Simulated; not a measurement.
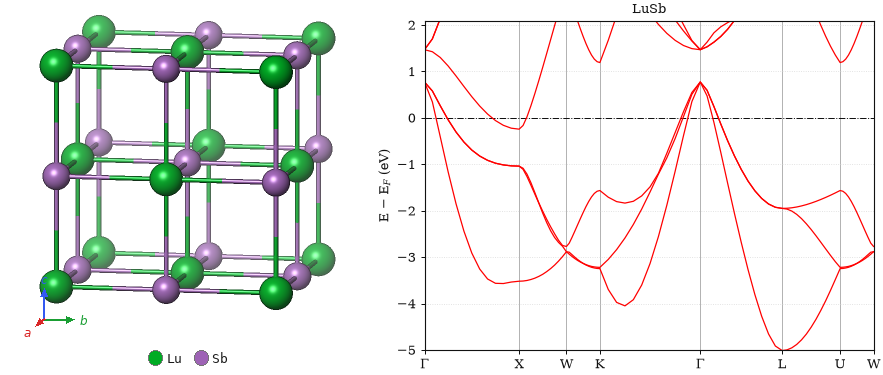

Band structure, beside the structure. Energies are counted from the Fermi level. The path runs straight from each named point to the next.

Input of the run:

```yaml
crystal:
  lattice:
    - [0.0, 3.0393308489, 3.0393308489]
    - [3.0393308489, 0.0, 3.0393308489]
    - [3.0393308489, 3.0393308489, 0.0]
  atoms:
    - { symbol: Lu, position: [0.0, 0.0, 0.0] }
    - { symbol: Sb, position: [0.5, 0.5, 0.5] }
kpoints:
  mp_grid: { grid: [8, 8, 8] }
  band_path:
    path:
      - [0.0, 0.0, 0.0]
      - [0.5, 0.0, 0.5]
      - [0.5, 0.25, 0.75]
      - [0.375, 0.375, 0.75]
      - [0.0, 0.0, 0.0]
      - [0.5, 0.5, 0.5]
      - [0.625, 0.25, 0.625]
      - [0.5, 0.25, 0.75]
    npoints: 12
scf:
  occupations: { method: fermi_dirac, width: 0.05 }
hamiltonian:
  xc: r2scan
  pseudopotentials: { kind: all_electron, lapw: { basis_error: 0.001 } }
output:
  forces: true
  stress: true
  eigenvalues: true
```

System: rocksalt LuSb, space group Fm-3m (No. 225), 2 atoms in the primitive cell.

Level of theory: r2SCAN, all-electron LAPW, no spin polarisation, no spin-orbit coupling, 8×8×8 k mesh, Fermi-Dirac smearing of 0.05 eV.

> Metal, semiconductor or insulator?

A metal: 4 bands cross the Fermi level along this path.

> On which lines of the path do bands cross the Fermi level?

Bands cross the Fermi level on Γ–X, X–W, K–Γ and Γ–L, and not on W–K, L–U and U–W.

Spin-orbit coupling is left out, which matters for Lu and Sb. Semilocal functionals put the filled 4f levels of Lu too high. The cell is a database's computed one. Bands are joined in order of energy, so crossings between the computed points show as kinks or gaps.

A run of the r2SCAN band structure behind this (2 atoms in its input) needed 21 s of wall time on one thread of Arm Neoverse V2, with a peak memory of 0.41 GiB. Command: `dft run input.yaml --threads 1 --pin off --max-ram 3072MiB --backend cpu --events-out ev --progress --plain --runs-dir out`. The host was shared with other jobs. The program was a development build.
